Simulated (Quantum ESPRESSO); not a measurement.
# P: 7 runs along one coordinate

System: P (4 atoms in the cell).
Method: Kohn-Sham DFT of a periodic cell, LDA, GBRV 1.5 LDA, no spin polarisation (Quantum ESPRESSO 7.5).

The 7 runs differ only in the geometry, by an even scaling of the cell at fixed fractional positions. The structure derives from a Materials Project entry.

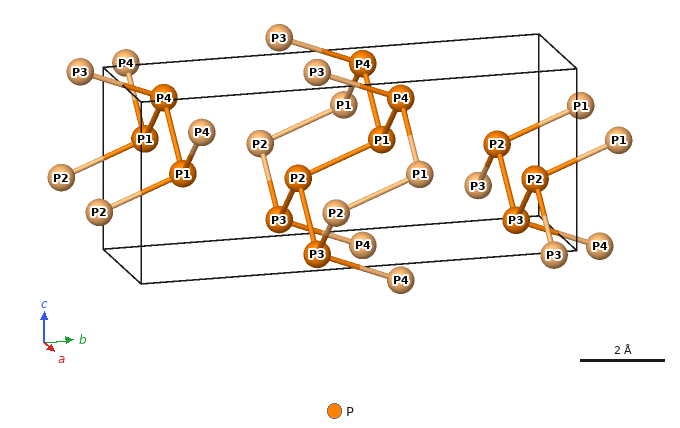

Figure 1. The structure of run 4 (ball-and-stick view of the cell 2 times as large as that of the calculation, set on its symmetry axes, seen slightly off an axis; neighbours outside the cell are drawn fainter; atoms are numbered from 1 in the order of the input). An atom can appear more than once, as a periodic image.

## Input of run 4
```
&CONTROL
  calculation = 'scf'
  prefix = 'pwscf'
  outdir = './tmp'
  pseudo_dir = './pseudo'
  tprnfor = .true.
  tstress = .true.
  disk_io = 'nowf'
/
&SYSTEM
  ibrav = 0
  nat = 4
  ntyp = 1
  ecutwfc = 45
  ecutrho = 360
  nbnd = 16
  occupations = 'smearing'
  smearing = 'fd'
  degauss = 0.00367493
/
&ELECTRONS
  conv_thr = 8d-10
  electron_maxstep = 120
  mixing_beta = 0.5
/
ATOMIC_SPECIES
P     30.9738 p_lda_v1.5.uspp.F.UPF
CELL_PARAMETERS angstrom
   1.6477431241   -5.4650377251    0.0000000000
   1.6477431241    5.4650377251    0.0000000000
   0.0000000000    0.0000000000    4.5436355900
ATOMIC_POSITIONS crystal
P      0.9041431300    0.0958568700    0.5888151700
P      0.0958568700    0.9041431300    0.4111848300
P      0.5958568700    0.4041431300    0.0888151700
P      0.4041431300    0.5958568700    0.9111848300
K_POINTS automatic
8 8 6 0 0 0
```

Command:
```bash
OMP_NUM_THREADS=1 pw.x -in pw.in > pw.out
```

Run 2 differs from it as follows:
```diff
-   1.6477431241   -5.4650377251    0.0000000000
-   1.6477431241    5.4650377251    0.0000000000
-   0.0000000000    0.0000000000    4.5436355900
+   1.6254735952   -5.3911768097    0.0000000000
+   1.6254735952    5.3911768097    0.0000000000
+   0.0000000000    0.0000000000    4.4822275814
```

## Results, with one run withheld

```csv
run,volume per atom (Å³),"free energy per atom, from the lowest run given (meV)",pressure (GPa),gap on the mesh (eV)
1,19.230,5.94,2.99,0.07
2,19.639,?,?,?
3,20.049,0.00,−0.55,0.04
4,20.458,3.34,−2.05,0.02
5,20.867,10.30,−3.40,0.01
6,21.276,20.52,−4.60,0.05
7,21.685,33.64,−5.68,0.08
```

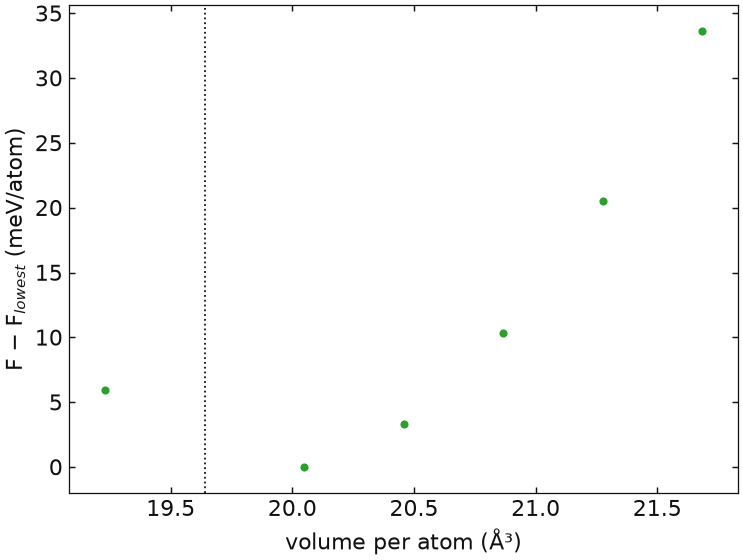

Figure 2. Free energy per atom of the runs given; the dotted line marks run 2.

What should run 2 give?

A cubic polynomial in V^(−2/3) (the Birch–Murnaghan form), fitted to the 6 runs given, misses them by under 0.01 meV per atom. With x = V^(−2/3) − 0.13321 Å⁻², it reads F = 4.8744 − 3498.9 x + 5.9645e+05 x² + 7.7584e+05 x³ (meV per atom). At run 2 it gives 0.71 meV per atom, and the run itself gives 0.71. The slope of the fit gives a pressure −dF/dV of 1.13 GPa there, and the run prints 1.12 GPa. The fit has its minimum at 19.911 Å³ per atom, where V d²F/dV² gives 80 GPa. Cell shape and fractional positions are held, so this is the stiffness under even scaling; the relaxed bulk modulus wasn't computed. The gap on the mesh lies between 0.01 eV (run 5) and 0.08 eV (run 7); run 2 has 0.06 eV. These are gaps of this functional on this mesh, which can miss the band edges; they aren't the measured gap.

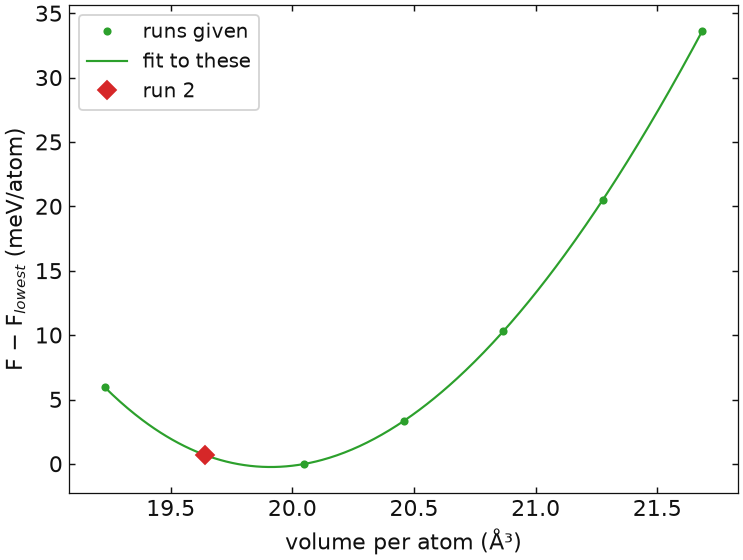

Figure 3. The fit and the withheld run.

## Some lines of the output (run 2)
```
[...]
     unit-cell volume          =     530.1320 (a.u.)^3
     number of k points=    84  Fermi-Dirac smearing, width (Ry)=  0.0037
     total energy              =     -62.23402895 Ry
     total energy              =     -62.23307918 Ry
     total energy              =     -62.23377091 Ry
     total energy              =     -62.23402691 Ry
     total energy              =     -62.23404708 Ry
     total energy              =     -62.23404753 Ry
     total energy              =     -62.23404757 Ry
     the Fermi energy is     7.1084 ev
!    total energy              =     -62.23404758 Ry
     The total energy is F=E-TS. E is the sum of the following terms:
     Computing stress (Cartesian axis) and pressure
          total   stress  (Ry/bohr**3)                   (kbar)     P=       11.20
```

Run times: 7 timed runs behind this (LDA single point; inputs of 4 atoms) took 69 to 85 s of wall time each (median 82 s), on one thread of AMD EPYC 7B13 (Zen 3). The hosts were shared, so the times are rough.
